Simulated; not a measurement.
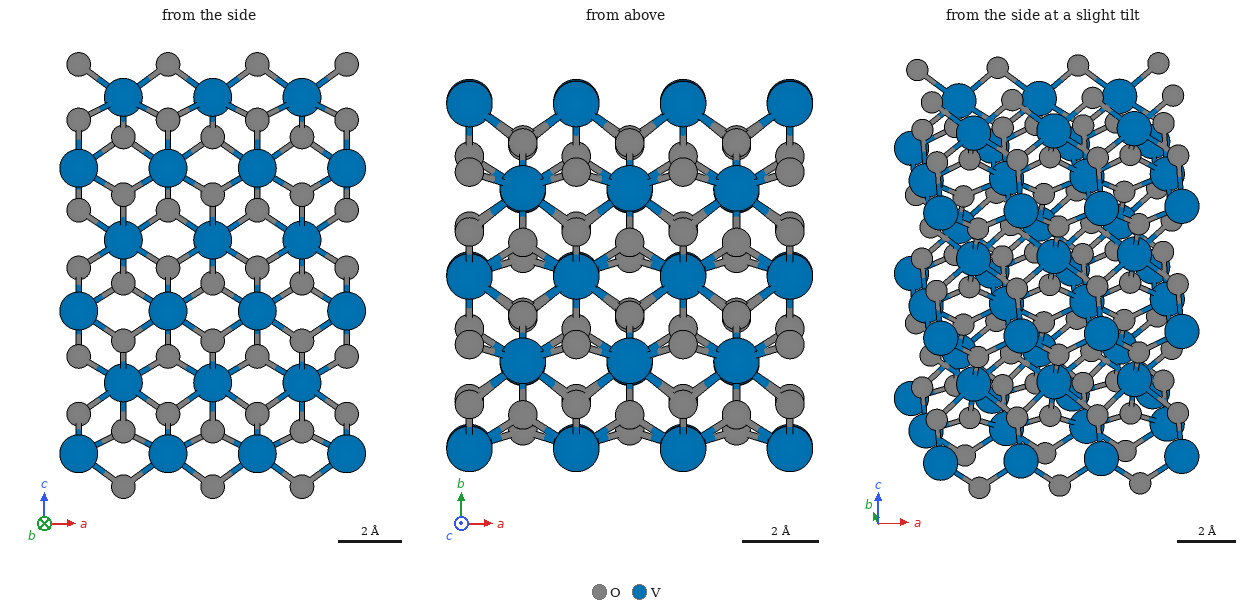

A ball-and-stick picture of a periodic slab, seen from the side, from above and from the side at a slight tilt. The surface normal points up in side views; the vacuum is left out. 3×2 cells are drawn in the plane, with atoms at the edges repeated.

The cell holds 6 V, 12 O. The slab was cut from bulk VO2 (Pnnm).

Q: What is exposed at the top and at the bottom?

A: The top face ends in O, the bottom face in O. The two faces are alike.

Q: How far does the slab extend along the normal?

A: About 13 Å from the lowest to the highest atom.

Q: Which (hkl) is this?

A: (0 0 1).

Results below were computed with an electronic-structure code, DFT PBE, scalar-relativistic, plane waves, PAW; the settings were a 420 eV plane-wave basis, Brillouin-zone sampling on a 12×8×1 mesh, Gaussian smearing of 0.1 eV, collinear spins.

Q: How large is the work function at the top and at the bottom?

A: 5.77 eV on both faces.

Origin of the cell: an entry, possibly a prediction, of the Crystallography Open Database, from which, or from its relaxed cell, a slab was cut. The atoms were relaxed in a fixed cell with DFT PBE, scalar-relativistic, plane waves, PAW.

Time and hardware: the PBE relaxation behind this (18 atoms in its input) took 25 min on 2 threads of Intel Xeon Platinum 8488C (Sapphire Rapids), with a peak memory of 1.9 GiB. The command was `dft run input.yaml --threads 2 --pin off --max-ram 5120MiB --backend cpu --events-out ev --progress --plain --runs-dir out`. The host was shared, and the program was a development build.
